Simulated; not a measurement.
Consider HW$_{5}$S$_{10}$ (cell with a defect).

Input

```
crystal:
  lattice:
    - [0.0, -5.5213404984, 0.0]
    - [0.0, -1.8404468328, 7.4744429926]
    - [-7.9693685575, -2.7606702492, 0.0]
  atoms:
    - { symbol: W, position: [0.5993225527, 0.0020323419, 0.8] }
    - { symbol: W, position: [0.7993225527, 0.0020323419, 0.4] }
    - { symbol: W, position: [0.1993225527, 0.0020323419, 0.6] }
    - { symbol: W, position: [0.3993225527, 0.0020323419, 0.2] }
    - { symbol: W, position: [0.9993225527, 0.0020323419, 0.0] }
    - { symbol: S, position: [0.1959256669, 0.2122229993, 0.8], spin: 0.143 }
    - { symbol: S, position: [0.3959256669, 0.2122229993, 0.4] }
    - { symbol: S, position: [0.7959256669, 0.2122229993, 0.6] }
    - { symbol: S, position: [0.9959256669, 0.2122229993, 0.2], spin: 0.143 }
    - { symbol: S, position: [0.5959256669, 0.2122229993, 0.0], spin: 0.143 }
    - { symbol: S, position: [0.3360517804, 0.7918446588, 0.8], spin: 0.143 }
    - { symbol: S, position: [0.5360517804, 0.7918446588, 0.4] }
    - { symbol: S, position: [0.9360517804, 0.7918446588, 0.6] }
    - { symbol: S, position: [0.1360517804, 0.7918446588, 0.2], spin: 0.143 }
    - { symbol: S, position: [0.7360517804, 0.7918446588, 0.0], spin: 0.143 }
    - { symbol: H, position: [0.16875, 0.5, 0.00625], spin: 0.143 }
  host:
    lattice:
      - [1.5938737115, 0.9202234164, 7.4744429926]
      - [-1.5938737115, 0.9202234164, 7.4744429926]
      - [0.0, -1.8404468328, 7.4744429926]
    atoms:
      - { symbol: W, position: [0.0006774473, 0.0006774473, 0.0006774473] }
      - { symbol: S, position: [0.4040743331, 0.4040743331, 0.4040743331] }
      - { symbol: S, position: [0.2639482196, 0.2639482196, 0.2639482196] }
basis:
  ecutwfc: 420
  xc_grid: 2
kpoints:
  mp_grid: { grid: [4, 3, 4], shift: [0.0, 0.0, 0.0] }
hamiltonian:
  xc: pbe
scf:
  occupations: { method: gaussian, width: 0.01 }
output:
  forces: true
  stress: false
  eigenvalues: true
  populations: true
  charged_corrections:
    defect_position: [0.16875, 0.5, 0.00625]
    epsilon: [[11.5894, 0.0, 0.0], [0.0, 11.5894, 0.0], [0.0, 0.0, 3.2073]]
  write_density: true
  write_potential: true
  elf: true
  volumetric_format: npy
magnetization:
  spin_polarized: true
relax:
  adjacent_minimum: "off"
  f_tol: 0.025
  max_steps: 45
```

Command:

```sh
dft run input.yaml --threads 4 --pin off --max-ram 10240MiB --backend cpu --events-out ev --progress --plain --runs-dir out
```

The fields are those of the run's last geometry, not of the input's.

Spin-polarised.

Theory: DFT PBE, scalar-relativistic, plane waves, PAW.

What can the converged valence pseudo-density, electron localisation function and spin density tell about the bonding?

S–H (1.43 Å): the density is about 1.3 e/Å³ at the midpoint; the ELF climbs to about 1 towards the hydrogen, as it does in any bond to H; an ordinary covalent bond to hydrogen.
W–S (2.40 Å): ρ is about 0.64 e/Å³ halfway; the ELF peaks at about 0.85 in the valence shell of S, 0.8 Å from its nucleus, and is about 0.50 at the midpoint.
W–S (2.67 Å): ρ is about 0.36 e/Å³ halfway; the ELF peaks at about 0.75 in the valence shell of S, 0.8 Å from its nucleus, and is about 0.35 at the midpoint.
The largest spin moments sit on W: +0.3 μB in one cell of 16 atoms, with smaller moments on other sites: H (up to +0.09 μB): with much of the spin spread outside that site. The cell of the calculation (16 atoms) carries 1.0 μB of net spin moment.

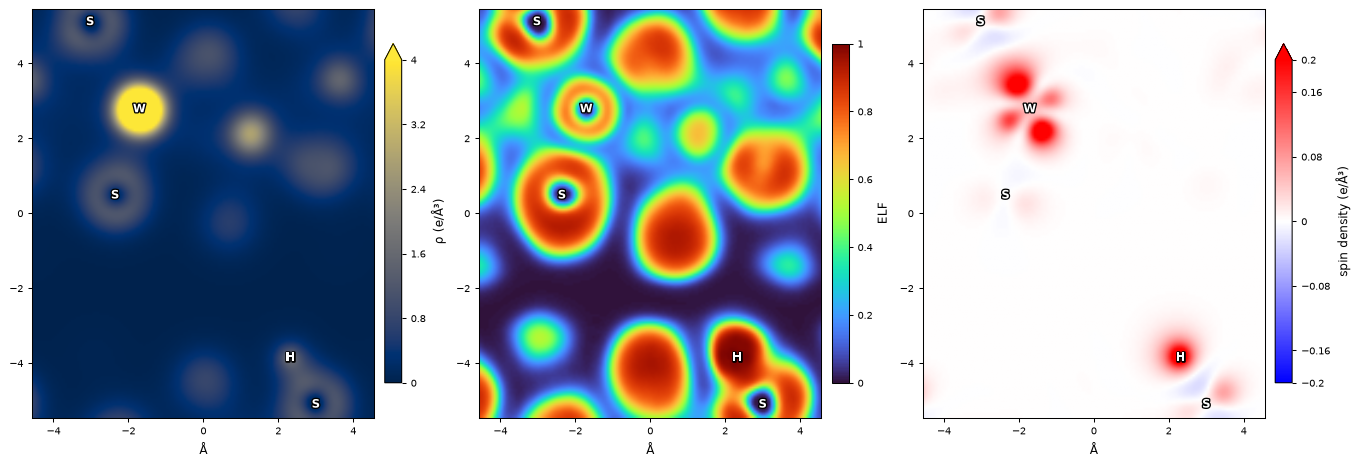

Computed valence pseudo-density, electron localisation function and spin density on the (11̄0) plane of the calculation cell, in this order. Atoms just off the plane (W, 0.7 Å away and S, 0.6 Å away) can leave unmarked features too.

In a PAW calculation such maps are meaningful between the atoms, not at the nuclei.

Timing: a run of the PBE relaxation behind this (16 atoms in its input) needed 18 min of wall time on 4 threads of Arm Neoverse V1, with a peak memory of 1.6 GiB. The machine was shared, and the program was a development build.
